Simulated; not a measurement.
Geometry relaxation, with input and output: SrGa$_{4}$ (part 1 of 2)

SrGa$_{4}$ (I4/mmm, 5 atoms in the cell), computed with DFT PBE, scalar-relativistic, plane waves, PAW, no spin polarisation.

The structure derives from an entry of the Crystallography Open Database. Figures and captions count atoms from 1; the log counts them from 0 in places.

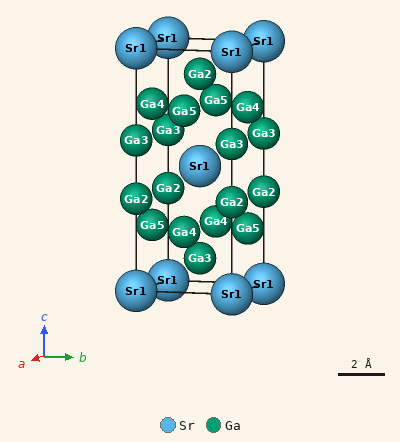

*The structure as given in the input (spheres-only view of the cell 2 times as large as that of the calculation, set on its symmetry axes, seen slightly off an axis; atoms are numbered from 1 in the order of the input).*

Input file
```yaml
crystal:
  lattice:
    - [-2.22, 2.22, 5.375]
    - [2.22, -2.22, 5.375]
    - [2.22, 2.22, -5.375]
  atoms:
    - { symbol: Sr, position: [0.0, 0.0, 0.0] }
    - { symbol: Ga, position: [0.38, 0.38, 0.0] }
    - { symbol: Ga, position: [0.62, 0.62, 0.0] }
    - { symbol: Ga, position: [0.75, 0.25, 0.5] }
    - { symbol: Ga, position: [0.25, 0.75, 0.5] }
basis:
  ecutwfc: 420
kpoints:
  mp_grid: { grid: [10, 10, 10] }
hamiltonian:
  xc: pbe
scf:
  occupations: { method: gaussian, width: 0.1 }
output:
  forces: true
  stress: true
  eigenvalues: true
  write_density: true
  write_potential: true
  elf: true
  volumetric_format: npy
relax:
  adjacent_minimum: "off"
  f_tol: 0.02
  max_steps: 70
  cell: { stress_tol: 0.1 }
```

Run on 2 threads of Arm Neoverse V1, 24 GiB of memory available, shared host.

Launched with:
```bash
dft run input.yaml --threads 2 --pin off --max-ram 5120MiB --backend cpu --events-out ev --progress --plain --runs-dir out
```

What the program printed
```
Engine: dft, aarch64-unknown-linux-gnu
Pseudopotentials: kind: paw
Pseudopotential: Sr, paw, valence charge 10, recommended cutoff 420 eV (normal), Sr.paw
Pseudopotential: Ga, paw, valence charge 13, recommended cutoff 420 eV (normal), Ga.paw
Functional definition: PBE
  parameter kappa = 0.804
  parameter beta = 0.06672455060314922
  exchange = pbe_x(kappa = kappa, mu = beta*pi^2/3)
  correlation = pbe_c(beta = beta)
Crystal: 5 atoms, lattice volume = 105.961 Å³
Basis set: ecut = 420 eV, 2113 PW (Γ), exchange–correlation on 90×90×90 points (8 copies of the dense FFT grid, shifted against one another)
Bands: 38, of which v1, the nominal top of the filled ones, is band 31 counted from 1 (30 counted from 0)
Symmetry: 16 space group operations
Space group: I4/mmm (ITA 139), of the structure as read, at distance tolerance 4.7e-5 Å
k-points: 102 of 1000
Non-local potential: Sr, projectors of the file, l = 0: 3, l = 1: 2, l = 2: 2
Non-local potential: Ga, projectors of the file, l = 0: 2, l = 1: 2, l = 2: 3, l = 3: 1
PAW form: soft (Blöchl's): semilocal exchange-correlation on the pseudo side does not see the compensation charge
PAW one-centre angular grid: Sr, 110 points (default); XC on 64 Gauss nodes
PAW one-centre angular grid: Ga, 590 points (default); XC on 64 Gauss nodes
Initial density: superposition of atomic densities (neutral atoms: chi_scale 0, normalization atom), corrected by the library's trained network
Initial wavefunctions: pseudopotential atomic-orbital guess
Functional: x = pbe(κ = 0.804, μ = 0.2195149727645171), c = pbe(β = 0.06672455060314922)
SCF iter   1: F=—  HF=-18678.364885 eV  |F-HF|=—  |Δ(HF+E_count)|=         —  Δρ=1.90e-3  dr2=1.16e-2  ethr=1.77e-3  ⟨swp⟩=7.6  Hψ=17257  notcnv=0  defer=1
preconditioner: auto → Kerker (q_TF=auto, 2.495 Å⁻¹)  [metal: Δε(μ)=0.016 eV  Ē_g=15.572 eV  σ=0.100 eV  W_gap=0.09  n_scr=32 (ndim 8)  ℏωp=27.9 eV  f_vac=0.000  D(μ)=1.35/eV (n_scr^D=2)]
SCF iter   2: F=—  HF=-18678.363074 eV  |F-HF|=—  |Δ(HF+E_count)|=   1.81e-3  Δρ=1.40e-3  dr2=8.51e-3  ethr=1.86e-5  ⟨swp⟩=2.1  Hψ=7403  notcnv=0  defer=1
SCF iter   3: F=—  HF=-18678.361591 eV  |F-HF|=—  |Δ(HF+E_count)|=   1.48e-3  Δρ=7.98e-4  dr2=1.91e-3  ethr=1.37e-5  ⟨swp⟩=2.4  Hψ=6076  notcnv=0  defer=1
SCF iter   4: F=—  HF=-18678.360862 eV  |F-HF|=—  |Δ(HF+E_count)|=   7.29e-4  Δρ=3.57e-4  dr2=8.57e-5  ethr=3.08e-6  ⟨swp⟩=2.0  Hψ=6417  notcnv=0  defer=1
SCF iter   5: F=—  HF=-18678.360884 eV  |F-HF|=—  |Δ(HF+E_count)|=   2.20e-5  Δρ=1.50e-4  dr2=2.98e-5  ethr=1.38e-7  ⟨swp⟩=2.0  Hψ=5738  notcnv=0  defer=1
SCF iter   6: F=—  HF=-18678.360886 eV  |F-HF|=—  |Δ(HF+E_count)|=   2.64e-6  Δρ=5.17e-5  dr2=3.18e-6  ethr=4.81e-8  ⟨swp⟩=2.6  Hψ=6871  notcnv=0  defer=1
SCF iter   7: F=—  HF=-18678.360886 eV  |F-HF|=—  |Δ(HF+E_count)|=   4.00e-7  Δρ=2.99e-5  dr2=1.22e-6  ethr=5.13e-9  ⟨swp⟩=2.0  Hψ=6416  notcnv=0  defer=1
SCF iter   8: F=—  HF=-18678.360886 eV  |F-HF|=—  |Δ(HF+E_count)|=   5.02e-7  Δρ=8.99e-6  dr2=1.57e-7  ethr=1.98e-9  ⟨swp⟩=2.0  Hψ=6412  notcnv=0  defer=1
SCF iter   9: F=-18678.360886 eV  HF=-18678.360886 eV  |F-HF|=2.69e-9  |Δ(HF+E_count)|=   8.56e-9  Δρ=2.34e-6  dr2=1.01e-8  ethr=1.61e-10  ⟨swp⟩=13.8  Hψ=29241  notcnv=0
SCF 1 converged in 9 iterations: F = -18678.360886 eV  dr2 = 1.01e-8
  greatest PAW one-centre occupation: 0.995 electrons in one spin orbital (limit 2), on the Ga atom at site 4 (counted from 0), in its partial waves of l = 2
relax step   1: F+E_penalty+E_count = -18678.36088556 eV  Δ(F+E_penalty+E_count) = +0.000e0 eV  max|allowed force component| = 3.414e-1 eV/Å  Δτ_max = 0.0000 Å  P = +1.637 GPa  Ω = 105.961 Å³  (9 SCF iters, dr2 threshold 1.00e-7 eV, accepted)
Crystal: 5 atoms, lattice volume = 108.696 Å³
Basis set: ecut = 420 eV, 2155 PW (Γ), exchange–correlation on 90×90×90 points (8 copies of the dense FFT grid, shifted against one another)
Initial density: handed on by an earlier stage of this run
Initial wavefunctions: those handed on with the density
iter 1 solved again at ethr=4.70e-6 eV; its pass at ethr=3.10e-3 eV (dr2=2.91e-3 eV) is discarded
SCF iter   1: F=—  HF=-18678.386166 eV  |F-HF|=—  |Δ(HF+E_count)|=         —  Δρ=1.44e-3  dr2=2.92e-3  ethr=4.70e-6  ⟨swp⟩=2.5  Hψ=22190  notcnv=0
preconditioner: auto → Kerker (q_TF=auto, 2.485 Å⁻¹)  [metal: Δε(μ)=0.022 eV  Ē_g=15.539 eV  σ=0.100 eV  W_gap=0.12  n_scr=32 (ndim 8)  ℏωp=27.6 eV  f_vac=0.000  D(μ)=1.27/eV (n_scr^D=2)]
SCF iter   2: F=—  HF=-18678.385651 eV  |F-HF|=—  |Δ(HF+E_count)|=   5.15e-4  Δρ=8.12e-4  dr2=1.08e-3  ethr=4.70e-6  ⟨swp⟩=2.1  Hψ=6632  notcnv=0
SCF iter   3: F=—  HF=-18678.385441 eV  |F-HF|=—  |Δ(HF+E_count)|=   2.10e-4  Δρ=3.78e-4  dr2=2.84e-4  ethr=1.75e-6  ⟨swp⟩=2.0  Hψ=6459  notcnv=0
SCF iter   4: F=—  HF=-18678.385374 eV  |F-HF|=—  |Δ(HF+E_count)|=   6.68e-5  Δρ=1.16e-4  dr2=1.80e-5  ethr=4.58e-7  ⟨swp⟩=2.0  Hψ=6634  notcnv=0
SCF iter   5: F=—  HF=-18678.385374 eV  |F-HF|=—  |Δ(HF+E_count)|=   3.17e-7  Δρ=2.53e-5  dr2=1.14e-6  ethr=2.91e-8  ⟨swp⟩=2.0  Hψ=6925  notcnv=0
SCF iter   6: F=-18678.385374 eV  HF=-18678.385374 eV  |F-HF|=9.06e-8  |Δ(HF+E_count)|=   1.07e-7  Δρ=1.23e-5  dr2=1.63e-7  ethr=8.06e-10  ⟨swp⟩=12.2  Hψ=33689  notcnv=0
SCF 2 converged in 6 iterations: F = -18678.385374 eV  dr2 = 1.63e-7
relax step   2: F+E_penalty+E_count = -18678.38537377 eV  Δ(F+E_penalty+E_count) = -2.449e-2 eV  max|allowed force component| = 6.536e-2 eV/Å  Δτ_max = 0.0178 Å  P = +0.223 GPa  Ω = 108.696 Å³  energy of the carried Pulay correction = -5.854e-4 eV  (6 SCF iters, dr2 threshold 5.00e-7 eV, accepted)
Crystal: 5 atoms, lattice volume = 109.138 Å³
iter 1 solved again at ethr=9.71e-8 eV; its pass at ethr=3.10e-3 eV (dr2=6.02e-5 eV) is discarded
SCF iter   1: F=—  HF=-18678.385998 eV  |F-HF|=—  |Δ(HF+E_count)|=         —  Δρ=2.82e-4  dr2=6.96e-5  ethr=9.71e-8  ⟨swp⟩=3.3  Hψ=21107  notcnv=0
preconditioner: auto → Kerker (q_TF=auto, 2.483 Å⁻¹)  [metal: Δε(μ)=0.016 eV  Ē_g=15.493 eV  σ=0.100 eV  W_gap=0.09  n_scr=32 (ndim 8)  ℏωp=27.5 eV  f_vac=0.000  D(μ)=1.27/eV (n_scr^D=2)]
SCF iter   2: F=—  HF=-18678.385989 eV  |F-HF|=—  |Δ(HF+E_count)|=   9.36e-6  Δρ=1.56e-4  dr2=2.50e-5  ethr=9.71e-8  ⟨swp⟩=2.2  Hψ=6640  notcnv=0
SCF iter   3: F=—  HF=-18678.385985 eV  |F-HF|=—  |Δ(HF+E_count)|=   3.38e-6  Δρ=6.12e-5  dr2=5.93e-6  ethr=4.03e-8  ⟨swp⟩=2.0  Hψ=6598  notcnv=0
SCF iter   4: F=—  HF=-18678.385983 eV  |F-HF|=—  |Δ(HF+E_count)|=   2.67e-6  Δρ=2.08e-5  dr2=4.73e-7  ethr=9.57e-9  ⟨swp⟩=2.0  Hψ=6632  notcnv=0
SCF iter   5: F=-18678.385983 eV  HF=-18678.385983 eV  |F-HF|=1.13e-8  |Δ(HF+E_count)|=   1.12e-8  Δρ=4.34e-6  dr2=3.30e-8  ethr=4.31e-10  ⟨swp⟩=11.3  Hψ=33619  notcnv=0
SCF 3 converged in 5 iterations: F = -18678.385983 eV  dr2 = 3.30e-8
relax step   3: F+E_penalty+E_count = -18678.38598275 eV  Δ(F+E_penalty+E_count) = -6.090e-4 eV  max|allowed force component| = 2.886e-3 eV/Å  Δτ_max = 0.0046 Å  P = +0.014 GPa  Ω = 109.138 Å³  energy of the carried Pulay correction = -6.785e-4 eV  (5 SCF iters, dr2 threshold 2.67e-7 eV, accepted)
Initial wavefunctions: pseudopotential atomic-orbital guess (no wavefunctions were taken with the density)
iter 1 solved again at ethr=1.70e-6 eV; its pass at ethr=3.10e-3 eV (dr2=1.05e-3 eV) is discarded
SCF iter   1: F=—  HF=-18678.384251 eV  |F-HF|=—  |Δ(HF+E_count)|=         —  Δρ=5.10e-4  dr2=6.53e-6  ethr=1.70e-6  ⟨swp⟩=3.0  Hψ=27456  notcnv=0
preconditioner: auto → Kerker (q_TF=auto, 2.483 Å⁻¹)  [metal: Δε(μ)=0.015 eV  Ē_g=15.487 eV  σ=0.100 eV  W_gap=0.09  n_scr=32 (ndim 8)  ℏωp=27.5 eV  f_vac=0.000  D(μ)=1.27/eV (n_scr^D=2)]
SCF iter   2: F=—  HF=-18678.385986 eV  |F-HF|=—  |Δ(HF+E_count)|=   1.73e-3  Δρ=2.60e-4  dr2=2.00e-6  ethr=1.05e-8  ⟨swp⟩=2.5  Hψ=7236  notcnv=0
SCF iter   3: F=—  HF=-18678.386615 eV  |F-HF|=—  |Δ(HF+E_count)|=   6.29e-4  Δρ=3.19e-5  dr2=4.48e-8  ethr=3.23e-9  ⟨swp⟩=2.0  Hψ=6595  notcnv=0
SCF iter   4: F=—  HF=-18678.386624 eV  |F-HF|=—  |Δ(HF+E_count)|=   8.52e-6  Δρ=4.46e-6  dr2=8.51e-9  ethr=7.22e-11  ⟨swp⟩=2.0  Hψ=6697  notcnv=0
SCF iter   5: F=—  HF=-18678.386624 eV  |F-HF|=—  |Δ(HF+E_count)|=   7.62e-8  Δρ=1.09e-6  dr2=1.26e-9  ethr=1.37e-11  ⟨swp⟩=2.3  Hψ=6164  notcnv=0
SCF iter   6: F=—  HF=-18678.386624 eV  |F-HF|=—  |Δ(HF+E_count)|=   1.21e-9  Δρ=5.32e-7  dr2=2.82e-10  ethr=1.00e-12  ⟨swp⟩=7.6  Hψ=23133  notcnv=0
SCF iter   7: F=-18678.386624 eV  HF=-18678.386624 eV  |F-HF|=1.24e-10  |Δ(HF+E_count)|=  9.82e-10  Δρ=2.55e-7  dr2=8.19e-11  ethr=1.00e-12  ⟨swp⟩=6.1  Hψ=20015  notcnv=0
SCF 4 converged in 7 iterations: F = -18678.386624 eV  dr2 = 8.19e-11
relax step   4: F+E_penalty+E_count = -18678.38662379 eV  Δ(F+E_penalty+E_count) = -6.410e-4 eV  max|allowed force component| = 3.000e-3 eV/Å  Δτ_max = 0.0000 Å  P = +0.010 GPa  Ω = 109.138 Å³  stress off target by 1.24e-2 GPa  SCF on the basis re-selected at this cell (its energy is not comparable with the rows above)  (7 SCF iters)
```

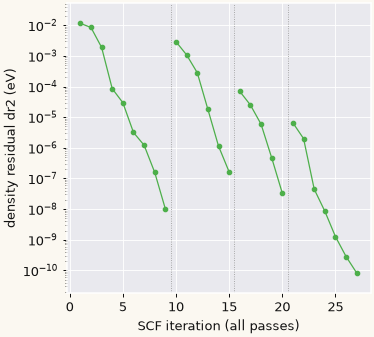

*Convergence of the self-consistent field: density residual dr2 against the SCF iteration. The dotted lines part the SCF passes of the relaxation: geometry steps, rejected trials and re-solves on a re-selected basis.*

The passes take 9, 6, 5 and 7 iterations.

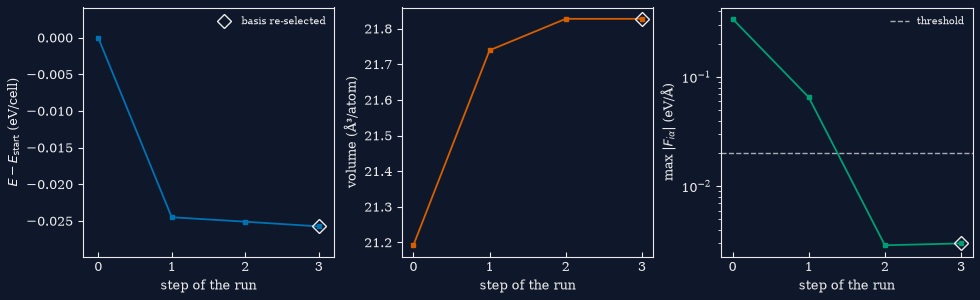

*Progress of the relaxation, step by step (the first geometry is step 0 here and step 1 in the log).*

Timing: the PBE cell relaxation behind this (5 atoms in its input) took 63 s on 2 threads of Arm Neoverse V1. The machine was shared, and the program was a development build.
